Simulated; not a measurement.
**Two runs on TiAl₂**

System: TiAl₂ (Cmmm, 6 atoms in the cell).
Method of run 1: DFT PBEsol, scalar-relativistic, plane waves, PAW, no spin polarisation.

The structure derives from an entry of the Crystallography Open Database. Text and figures count atoms from 1; the logs count them from 0 in places.

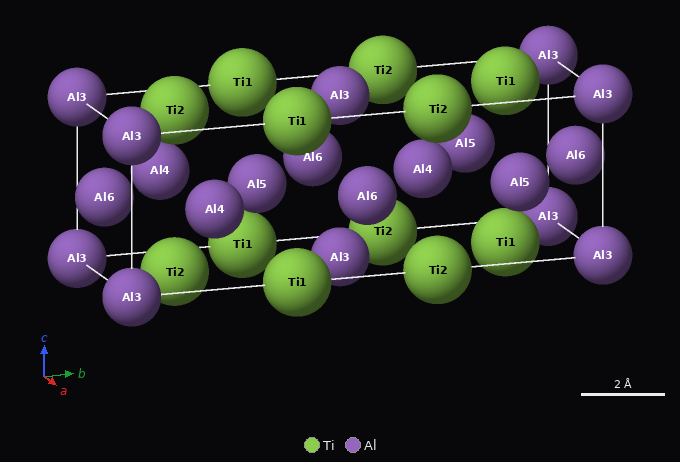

The input geometry (spheres-only view of the cell 2 times as large as that of the calculation, set on its symmetry axes, seen slightly off an axis; atoms are numbered from 1 in the order of the input). An atom can appear more than once, as a periodic image.

The input, run 1:
```yaml
crystal:
  lattice:
    - [1.97955, -6.0472, 0.0]
    - [1.97955, 6.0472, 0.0]
    - [0.0, 0.0, 4.0315]
  atoms:
    - { symbol: Ti, position: [0.649, 0.351, 0.0] }
    - { symbol: Ti, position: [0.351, 0.649, 0.0] }
    - { symbol: Al, position: [0.0, 0.0, 0.0] }
    - { symbol: Al, position: [0.824, 0.176, 0.5] }
    - { symbol: Al, position: [0.176, 0.824, 0.5] }
    - { symbol: Al, position: [0.5, 0.5, 0.5] }
basis:
  ecutwfc: 420
kpoints:
  mp_grid: { grid: [10, 10, 10] }
hamiltonian:
  xc: pbesol
scf:
  occupations: { method: gaussian, width: 0.1 }
output:
  forces: true
  stress: true
  eigenvalues: true
  populations: true
```

Launched with:
```bash
dft run input.yaml --threads 1 --pin off --max-ram 2560MiB --backend cpu --events-out ev --progress --plain --runs-dir out
```

Hardware: 1 thread of Intel Xeon (Granite Rapids), 192 GiB of memory available, shared host.

Output, shortened to warnings, some set-up lines, iterations and results (run 1):
```
Basis set: ecut = 420 eV, 1899 PW (Γ), exchange–correlation on 90×90×54 points (8 copies of the dense FFT grid, shifted against one another)
Symmetry: 8 space group operations
k-points: 186 of 1000
Initial density: superposition of atomic densities (neutral atoms: chi_scale 0, normalization atom), corrected by the library's trained network
[...]
SCF iter   1: F=—  HF=-7048.484660 eV  |F-HF|=—  |Δ(HF+E_count)|=         —  Δρ=4.40e-3  dr2=1.26e-2  ethr=1.77e-3  ⟨swp⟩=6.1  Hψ=22591  notcnv=0
SCF iter   2: F=—  HF=-7048.481651 eV  |F-HF|=—  |Δ(HF+E_count)|=   3.01e-3  Δρ=1.93e-3  dr2=3.13e-3  ethr=3.51e-5  ⟨swp⟩=2.8  Hψ=9140  notcnv=0  defer=67
SCF iter   3: F=—  HF=-7048.481090 eV  |F-HF|=—  |Δ(HF+E_count)|=   5.60e-4  Δρ=5.30e-4  dr2=4.33e-4  ethr=8.70e-6  ⟨swp⟩=2.7  Hψ=6698  notcnv=0  defer=67
SCF iter   4: F=—  HF=-7048.481013 eV  |F-HF|=—  |Δ(HF+E_count)|=   7.70e-5  Δρ=5.34e-5  dr2=4.56e-6  ethr=1.20e-6  ⟨swp⟩=2.0  Hψ=5769  notcnv=0  defer=67
SCF iter   5: F=—  HF=-7048.481147 eV  |F-HF|=—  |Δ(HF+E_count)|=   1.34e-4  Δρ=1.77e-5  dr2=2.83e-7  ethr=1.27e-8  ⟨swp⟩=2.0  Hψ=6047  notcnv=0  defer=67
SCF iter   6: F=-7048.481147 eV  HF=-7048.481147 eV  |F-HF|=8.16e-9  |Δ(HF+E_count)|=   4.07e-8  Δρ=3.49e-6  dr2=1.34e-8  ethr=2.78e-10  ⟨swp⟩=7.9  Hψ=17617  notcnv=0
SCF 1 converged in 6 iterations: F = -7048.481147 eV  dr2 = 1.34e-8
SCF converged after 6 iterations
Free energy (F): -7048.481147 eV
Harris-Foulkes:  -7048.481147 eV  (|F-HF|=8.16e-9)
Internal energy: -7048.469235 eV  (E = F + TS)
E sigma→0 (E₀):  -7048.475191 eV
Entropy (-TS):   -0.011912 eV (-1.985 meV/atom)
Fermi energy:    10.003979 eV
--- Per-component energies (eV) ---
  E_band       = -326.863720
  E_kinetic    = 639.186062
  E_local      = -2325.725584  (includes V_loc(G=0)·N_el)
  E_nonlocal   = 62.386022
  E_hartree    = 1008.118923
  E_xc         = -352.489589
  E_vxc        = -361.541194  (∫ρ·V_xc dr)
  E_paw        = -3865.554667  (= ΣΔE_a)
  E_vpaw       = -357.404837  (= ΣTr[D̂ρ^β])
  E_aug_tail   = 0.000225  (compensation charges beyond the density's cutoff)
  E_ewald      = -2214.745952
  E_core_change = 0.355325  (= ΣΔE_core)
  E_smearing   = -0.011912  (= −TS)
  E_closure    = -0.000000  (closes the sum)
  Σ components = -7048.481147   (vs F -7048.481147, Δ=0.00e0)
--- Forces (eV/Å), atoms counted from 1 ---
  atom   1  Ti    -0.00000000    -0.85905935     0.00000000
  atom   2  Ti     0.00000000     0.85905935     0.00000000
  atom   3  Al    -0.00000000     0.00000000     0.00000000
  atom   4  Al     0.00000000    -0.19228843     0.00000000
  atom   5  Al    -0.00000000     0.19228843     0.00000000
  atom   6  Al    -0.00000000    -0.00000000     0.00000000
  max |Σ_I F_I| component: 1.39e-16 eV/Å
--- Stress (GPa, compression-positive) ---
       -2.939977      -0.000000       0.000000
       -0.000000      -1.113473      -0.000000
        0.000000      -0.000000      -4.364418
  P = ⅓ Tr σ = -2.8060 GPa (-28.060 kbar)
--- Löwdin populations: 6 sites ---
  site symbol       q [e]
     0     Ti     11.4998
     1     Ti     11.4998
     2     Al      3.1538
     3     Al      3.2333
     4     Al      3.2333
     5     Al      3.1605
  spilling = 0.006096 (of n_electrons = 36.000000)
```

Run 2 used a changed input.

The two runs side by side:

| quantity | run 1 | run 2 |
| --- | --- | --- |
| outcome | converged | converged |
| free energy per atom (eV) | −1174.7469 | −1174.7437 |
| energy per atom, smearing taken to zero (eV) | −1174.7459 | −1174.7423 |
| gap on the mesh (eV) | 0.00 | 0.00 |
| pressure (GPa) | −2.81 | −2.75 |
| largest force (eV/Å) | 0.859 | 0.943 |
| SCF iterations | 6 | 6 |
| irreducible k-points | 186 | 39 |
| plane waves at Γ | 1899 | 1899 |
| wall time (shared host) | 14 s | 2.8 s |

Which change of the input explains these differences?

The change (lines with − go, lines with + come):
```diff
-  mp_grid: { grid: [10, 10, 10] }
+  mp_grid: { grid: [6, 6, 4] }
-  populations: true
```

The free energy of run 2 is 3.2 meV per atom higher, which measures how much it depends on this numerical setting. The largest force goes from 0.859 to 0.943 eV/Å. The number of SCF iterations is the same. The irreducible k-points go from 186 to 39. On the same kind of shared host run 2 took about 0.2 times as long.

Output, shortened to warnings, some set-up lines, iterations and results (run 2):
```
Basis set: ecut = 420 eV, 1899 PW (Γ), exchange–correlation on 90×90×54 points (8 copies of the dense FFT grid, shifted against one another)
Symmetry: 8 space group operations
k-points: 39 of 144
Initial density: superposition of atomic densities (neutral atoms: chi_scale 0, normalization atom), corrected by the library's trained network
[...]
SCF iter   1: F=—  HF=-7048.466364 eV  |F-HF|=—  |Δ(HF+E_count)|=         —  Δρ=4.41e-3  dr2=1.47e-2  ethr=1.77e-3  ⟨swp⟩=6.2  Hψ=4679  notcnv=0
SCF iter   2: F=—  HF=-7048.462949 eV  |F-HF|=—  |Δ(HF+E_count)|=   3.42e-3  Δρ=1.96e-3  dr2=4.13e-3  ethr=4.08e-5  ⟨swp⟩=2.5  Hψ=1731  notcnv=0  defer=14
SCF iter   3: F=—  HF=-7048.462141 eV  |F-HF|=—  |Δ(HF+E_count)|=   8.08e-4  Δρ=5.04e-4  dr2=4.84e-4  ethr=1.15e-5  ⟨swp⟩=2.7  Hψ=1303  notcnv=0  defer=14
SCF iter   4: F=—  HF=-7048.462045 eV  |F-HF|=—  |Δ(HF+E_count)|=   9.65e-5  Δρ=5.83e-5  dr2=6.25e-6  ethr=1.34e-6  ⟨swp⟩=2.1  Hψ=1212  notcnv=0  defer=14
SCF iter   5: F=—  HF=-7048.462185 eV  |F-HF|=—  |Δ(HF+E_count)|=   1.40e-4  Δρ=2.01e-5  dr2=3.79e-7  ethr=1.74e-8  ⟨swp⟩=2.0  Hψ=1249  notcnv=0  defer=14
SCF iter   6: F=-7048.462185 eV  HF=-7048.462185 eV  |F-HF|=1.25e-8  |Δ(HF+E_count)|=   5.43e-8  Δρ=4.18e-6  dr2=1.96e-8  ethr=2.78e-10  ⟨swp⟩=7.9  Hψ=3818  notcnv=0
SCF 1 converged in 6 iterations: F = -7048.462185 eV  dr2 = 1.96e-8
SCF converged after 6 iterations
Free energy (F): -7048.462185 eV
Harris-Foulkes:  -7048.462185 eV  (|F-HF|=1.25e-8)
Internal energy: -7048.445716 eV  (E = F + TS)
E sigma→0 (E₀):  -7048.453951 eV
Entropy (-TS):   -0.016469 eV (-2.745 meV/atom)
Fermi energy:    10.028043 eV
--- Per-component energies (eV) ---
  E_band       = -326.807656
  E_kinetic    = 639.201289
  E_local      = -2325.751749  (includes V_loc(G=0)·N_el)
  E_nonlocal   = 62.389615
  E_hartree    = 1008.149639
  E_xc         = -352.490711
  E_vxc        = -361.542220  (∫ρ·V_xc dr)
  E_paw        = -3865.553397  (= ΣΔE_a)
  E_vpaw       = -357.401587  (= ΣTr[D̂ρ^β])
  E_aug_tail   = 0.000225  (compensation charges beyond the density's cutoff)
  E_ewald      = -2214.745952
  E_core_change = 0.355325  (= ΣΔE_core)
  E_smearing   = -0.016469  (= −TS)
  E_closure    = 0.000000  (closes the sum)
  Σ components = -7048.462185   (vs F -7048.462185, Δ=0.00e0)
--- Forces (eV/Å), atoms counted from 1 ---
  atom   1  Ti    -0.00000000    -0.94258355     0.00000000
  atom   2  Ti     0.00000000     0.94258355     0.00000000
  atom   3  Al    -0.00000000     0.00000000     0.00000000
  atom   4  Al     0.00000000    -0.16135711     0.00000000
  atom   5  Al    -0.00000000     0.16135711     0.00000000
  atom   6  Al    -0.00000000    -0.00000000     0.00000000
  max |Σ_I F_I| component: 1.11e-16 eV/Å
--- Stress (GPa, compression-positive) ---
       -2.916922      -0.000000       0.000000
       -0.000000      -1.202309       0.000000
        0.000000       0.000000      -4.139664
  P = ⅓ Tr σ = -2.7530 GPa (-27.530 kbar)
```
